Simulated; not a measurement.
**AlCo: 5 runs along one coordinate**

System: AlCo (Pm-3m, 2 atoms in the cell).
Method: Kohn-Sham DFT of a periodic cell, PBE, built-in PAW, spin-polarised.

The 5 runs differ only in the geometry, by an even scaling of the cell at fixed fractional positions. The structure derives from a Materials Project entry.

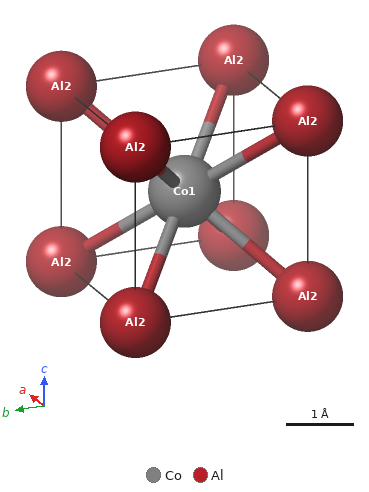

Figure 1. The structure of run 3 (ball-and-stick view of the cell of the calculation, seen at an oblique angle; atoms are numbered from 1 in the order of the input).

## Input of run 3
```yaml
crystal:
  lattice:
    - [2.81940321, 0.0, 0.0]
    - [0.0, 2.81940321, 0.0]
    - [0.0, 0.0, 2.81940321]
  atoms:
    - { symbol: Co, position: [0.5, 0.5, 0.5], spin: 2.0 }
    - { symbol: Al, position: [0.0, 0.0, 0.0] }
hamiltonian:
  xc: pbe
  pseudopotentials: { kind: paw }
magnetization:
  spin_polarized: true
kpoints:
  mp_grid: { grid: [9, 9, 9] }
scf:
  occupations: { method: fermi_dirac, width: 0.05 }
output:
  forces: true
  stress: true
  eigenvalues: true
```

Command:
```bash
dft run input.yaml --threads 1 --pin off --max-ram 2560MiB --backend cpu --events-out ev --progress --plain --runs-dir out
```

Run 4 differs from it as follows:
```diff
-    - [2.81940321, 0.0, 0.0]
-    - [0.0, 2.81940321, 0.0]
-    - [0.0, 0.0, 2.81940321]
+    - [2.8565048754, 0.0, 0.0]
+    - [0.0, 2.8565048754, 0.0]
+    - [0.0, 0.0, 2.8565048754]
```

## Results, with one run withheld

| run | volume per atom (Å³) | free energy per atom, from the lowest run given (meV) | pressure (GPa) |
| --- | --- | --- | --- |
| 1 | 10.758 | 35.18 | 15.83 |
| 2 | 10.982 | 16.49 | 10.99 |
| 3 | 11.206 | 4.22 | 6.63 |
| 4 | 11.654 | ? | ? |
| 5 | 11.878 | 0.00 | −4.07 |

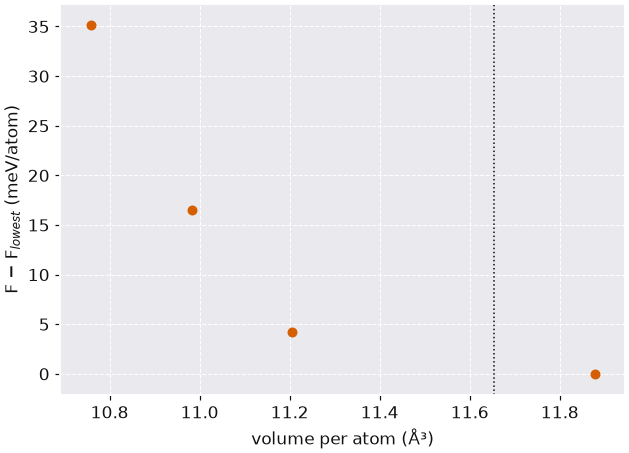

Figure 2. Free energy per atom of the runs given; the dotted line marks run 4.

What should run 4 give?

A quadratic polynomial in V^(−2/3) (the Birch–Murnaghan form), fitted to the 4 runs given, misses them by at most 0.01 meV per atom. With x = V^(−2/3) − 0.19985 Å⁻², it reads F = 4.7649 + 3614.5 x + 3.8667e+05 x² (meV per atom). At run 4 it gives −3.53 meV per atom, and the run itself gives −3.49. The slope of the fit gives a pressure −dF/dV of −0.87 GPa there, and the run prints −0.86 GPa. The fit has its minimum at 11.597 Å³ per atom, where V d²F/dV² gives 181 GPa: the bulk modulus at this level, since symmetry fixes the shape and the positions.

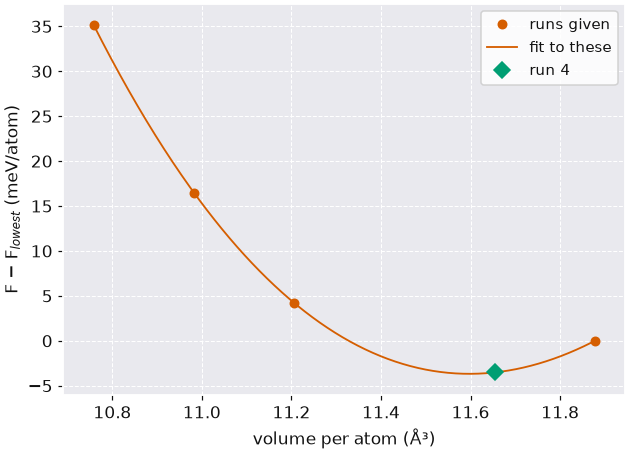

Figure 3. The fit and the withheld run.

## Output, shortened to warnings, some set-up lines, iterations and results (run 4)
```
WARN: the starting moments were not kept: the SCF closed with an absolute magnetisation of 8.3e-7 μB, where they sum to 2 μB in size (1 site). That is at most 0.1 of that sum. Measured as dr2_m measures the in/out step, that magnetisation stands 6.8e-13 eV from none, at or under the dr2_threshold of 1.0e-7 eV: it is no larger than a step whose dr2_m would equal this threshold. The system may hold …
Basis set: ecut = 420 eV, 461 PW (Γ), exchange–correlation on 40×40×40 points (8 copies of the dense FFT grid, shifted against one another)
Symmetry: 48 space group operations
k-points: 35 of 729
Initial density: superposition of atomic densities (chi_scale 0.1, normalization cell)
[...]
SCF iter   1: F=—  HF=-5664.371727 eV  |F-HF|=—  |Δ(HF+E_count)|=         —  Δρ=2.20e-1 (↑2.20e-1 ↓1.29e-1)  dr2=1.43e0  dr2_m=6.32e0  M=0.087 μB ∫|m|=0.235 μB  β_m=0.30  …
SCF iter   2: F=—  HF=-5663.652163 eV  |F-HF|=—  |Δ(HF+E_count)|=   7.20e-1  Δρ=1.28e-1 (↑1.13e-1 ↓1.28e-1)  dr2=2.31e-1  dr2_m=3.05e0  M=0.113 μB ∫|m|=0.234 μB  β_m=0.54  …
SCF iter   3: F=—  HF=-5666.399867 eV  |F-HF|=—  |Δ(HF+E_count)|=    2.75e0  Δρ=1.55e-1 (↑1.55e-1 ↓7.32e-2)  dr2=7.34e0  dr2_m=3.77e-1  M=0.026 μB ∫|m|=0.113 μB  β_m=0.41  …
SCF iter   4: F=—  HF=-5664.773780 eV  |F-HF|=—  |Δ(HF+E_count)|=    1.63e0  Δρ=1.66e-2 (↑2.63e-3 ↓1.66e-2)  dr2=5.13e-2  dr2_m=1.13e-2  M=0.034 μB ∫|m|=0.084 μB  β_m=0.71  …
SCF iter   5: F=—  HF=-5664.840599 eV  |F-HF|=—  |Δ(HF+E_count)|=   6.68e-2  Δρ=1.48e-2 (↑1.01e-2 ↓1.48e-2)  dr2=9.31e-2  dr2_m=1.24e-3  M=0.018 μB ∫|m|=0.048 μB  β_m=0.85  …
SCF iter   6: F=—  HF=-5664.843398 eV  |F-HF|=—  |Δ(HF+E_count)|=   2.80e-3  Δρ=2.80e-3 (↑2.80e-3 ↓2.04e-3)  dr2=4.06e-3  dr2_m=3.48e-5  M=0.003 μB ∫|m|=0.008 μB  β_m=0.78  …
SCF iter   7: F=—  HF=-5664.844036 eV  |F-HF|=—  |Δ(HF+E_count)|=   6.38e-4  Δρ=1.41e-3 (↑1.41e-3 ↓4.11e-4)  dr2=4.58e-4  dr2_m=5.82e-5  M=0.003 μB ∫|m|=0.008 μB  β_m=0.89  …
SCF iter   8: F=—  HF=-5664.844038 eV  |F-HF|=—  |Δ(HF+E_count)|=   1.53e-6  Δρ=4.02e-4 (↑4.02e-4 ↓7.00e-5)  dr2=2.66e-5  dr2_m=1.09e-5  M=0.001 μB ∫|m|=0.003 μB  β_m=0.92  …
SCF iter   9: F=—  HF=-5664.844066 eV  |F-HF|=—  |Δ(HF+E_count)|=   2.83e-5  Δρ=4.57e-5 (↑4.57e-5 ↓2.02e-5)  dr2=9.33e-7  dr2_m=5.71e-8  M=0.000 μB ∫|m|=0.000 μB  β_m=0.96  …
SCF iter  10: F=—  HF=-5664.844067 eV  |F-HF|=—  |Δ(HF+E_count)|=   4.71e-7  Δρ=1.54e-5 (↑1.54e-5 ↓3.26e-6)  dr2=3.70e-8  dr2_m=9.98e-9  M=0.000 μB ∫|m|=0.000 μB  β_m=0.91  …
SCF iter  11: F=—  HF=-5664.844067 eV  |F-HF|=—  |Δ(HF+E_count)|=   1.65e-9  Δρ=1.25e-6 (↑1.25e-6 ↓9.04e-7)  dr2=6.07e-10  dr2_m=1.69e-11  M=0.000 μB ∫|m|=0.000 μB  β_m=0.96  …
SCF iter  12: F=-5664.844067 eV  HF=-5664.844067 eV  |F-HF|=3.09e-11  |Δ(HF+E_count)|=  1.00e-11  Δρ=2.45e-7 (↑2.45e-7 ↓1.84e-7)  dr2=3.56e-11  dr2_m=2.97e-13  M=-0.000 μB …
SCF 1 converged in 12 iterations: F = -5664.844067 eV  dr2 = 3.56e-11
WARN: the starting moments were not kept: the SCF closed with an absolute magnetisation of 8.3e-7 μB, where they sum to 2 μB in size (1 site). That is at most 0.1 of that sum. Measured as dr2_m measures the in/out step, that magnetisation stands 6.8e-13 eV from none, at or under the dr2_threshold …
SCF converged after 12 iterations
Magnetization: -0.0000 μB (10.0000 up, 10.0000 down)
Absolute magnetization: 0.0000 μB (∫|ρ↑−ρ↓|, with the PAW one-centre terms)
Spin contamination: 0.0000 ħ² per cell (⟨S²⟩ above its minimum at these occupations)
Per-site moments (μB) at R_I (Å): [(-4.5977233309159543e-7, 1.0204448876038323), (1.2273305993998949e-7, 1.0204448876038323)]
Free energy (F): -5664.844067 eV
Harris-Foulkes:  -5664.844067 eV  (|F-HF|=3.09e-11)
Internal energy: -5664.839170 eV  (E = F + TS)
E sigma→0 (E₀):  -5664.841618 eV
Entropy (-TS):   -0.004896 eV (-2.448 meV/atom)
Fermi energy:    14.368960 eV
--- Per-component energies (eV) ---
  E_band       = -285.996618
  E_kinetic    = 482.998083
  E_local      = -3680.781582  (includes V_loc(G=0)·N_el)
  E_nonlocal   = 466.488760
  E_hartree    = 1589.561205
  E_xc         = -200.639829
  E_vxc        = -236.671825  (∫ρ·V_xc dr)
  E_paw        = -1985.174953  (= ΣΔE_a)
  E_vpaw       = -497.152039  (= ΣTr[D̂ρ^β])
[...]
```

Warnings of the run: starting moments were lost or changed.

Run times: 5 timed runs behind this (PBE single point; inputs of 2 atoms) took 3 to 5.1 s of wall time each (median 4.1 s), on one thread of Intel Xeon at 2.3 GHz. The hosts were shared, and the program was a development build.
